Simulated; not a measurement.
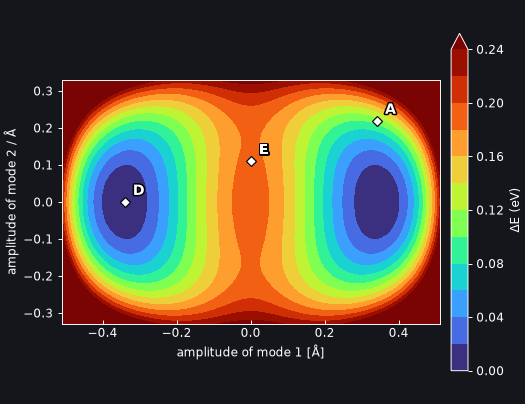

Ta2O5 (I4/mmm, No. 139; 7 atoms in the cell). The energy is mapped over two normal modes frozen in (zone-centre modes of the 7-atom cell of this scan). Coordinates scanned: (1) amplitude of mode 1 (178i cm⁻¹), largest displacement; (2) amplitude of mode 2 (72i cm⁻¹), largest displacement. Nothing is relaxed (the cell and all other modes fixed). The scan uses a 7 × 7 grid; 16 points were computed and 33 follow by symmetry. Points are written as (first, second). Energies: eV per cell, counted from the lowest grid point. Computed with an electronic-structure code, DFT PBEsol, scalar-relativistic, plane waves, PAW. Settings: cutoff 520 eV, k-mesh 8×8×8, gaussian smearing 0.05 eV, no spin polarisation.

Drawn: filled contours, one colour for all values above the top of the scale, lettered points. Between grid points the surface is interpolated.

Question: Is E the lowest point of the computed grid?

Answer: No. E lies 0.185 eV above the lowest grid point, which is at (−0.34 Å, 0.00 Å).

Question: Rank the lettered points by energy, lowest first.

Answer: D (0.000 eV), A (0.108 eV), E (0.185 eV).

PAW datasets: the set soft_1.

Run time: the run behind this (7 atoms in its input) took 12 min (wall time) on 2 threads of Arm Neoverse N1. The command was `dft run input.yaml --threads 2 --pin off --max-ram 4096MiB --backend cpu --events-out ev --progress --plain --runs-dir out`. The host was shared with other jobs. The program was a development build.
